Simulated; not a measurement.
Input structure:

```cif
data_structure
_symmetry_space_group_name_H-M 'P 1'
_symmetry_Int_Tables_number 1
_cell_length_a 3.1492
_cell_length_b 3.1492
_cell_length_c 24.1868
_cell_angle_alpha 90.000
_cell_angle_beta 90.000
_cell_angle_gamma 120.000
_cell_volume 207.73
loop_
_atom_site_label
_atom_site_type_symbol
_atom_site_fract_x
_atom_site_fract_y
_atom_site_fract_z
_atom_site_occupancy
Mo1 Mo 0.00000 0.00000 0.00000 1
Mo2 Mo 0.00000 0.00000 0.49987 1
Mo3 Mo 0.66667 0.33333 0.75001 1
Mo4 Mo 0.66667 0.33333 0.24988 1
S1 S 0.66667 0.33333 0.06474 1
S2 S 0.66667 0.33333 0.56461 1
S3 S 0.00000 0.00000 0.81475 1
S4 S 0.00000 0.00000 0.31462 1
S5 S 0.66667 0.33333 0.93526 1
S6 S 0.66667 0.33333 0.43513 1
S7 S 0.00000 0.00000 0.68526 1
S8 S 0.00000 0.00000 0.18514 1
```

> Interpret the file: composition, symmetry and coordination.

It has the composition MoS₂. Within 0.01 Å the space group is P6_3/mmc (No. 194), primitive hexagonal: 2H molybdenite (MoS₂) type. Atoms per cell: 12 (4 Mo, 8 S). The polyhedra are MoS6 trigonal prisms; they share edges. Mo is coordinated by six S in a trigonal prismatic arrangement at 2.40 Å. Each S atom is coordinated by three Mo in a trigonal pyramidal arrangement at 2.40 Å. Some metal-metal contacts may not be counted. The contacts within bonding distance build MoS2 layers parallel to (001).

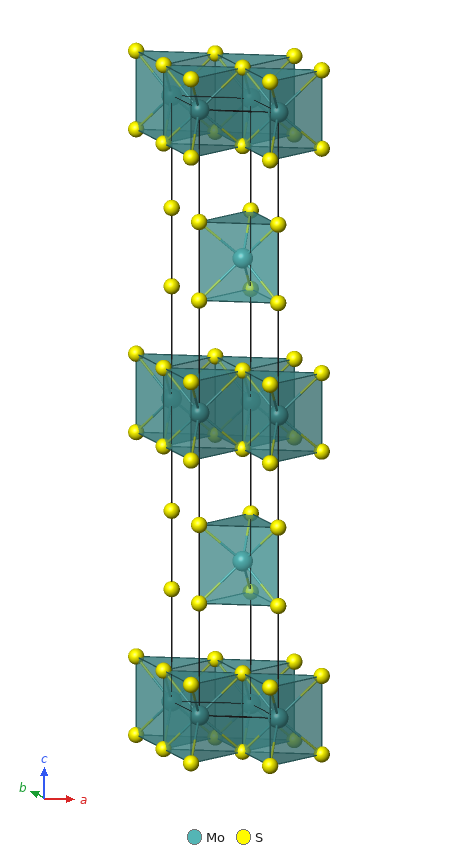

View slightly off an axis, drawn as a polyhedral model. The wireframe shows the unit cell. A few atoms beyond the faces are included.

The structure comes from a structure based on an entry of the Materials Project. What is shown is the relaxed result from DFT PBE+D3(BJ), scalar-relativistic, plane waves, PAW.

Time and hardware: a run of the PBE+D3(BJ) cell relaxation behind this (12 atoms in its input) needed 8.2 min on 2 threads of Intel Xeon Platinum 8488C (Sapphire Rapids), with a peak memory of 0.8 GiB. The command was `dft run input.yaml --threads 2 --pin off --max-ram 5120MiB --backend cpu --events-out ev --progress --plain --runs-dir out`. The host was shared, and the program was a development build.
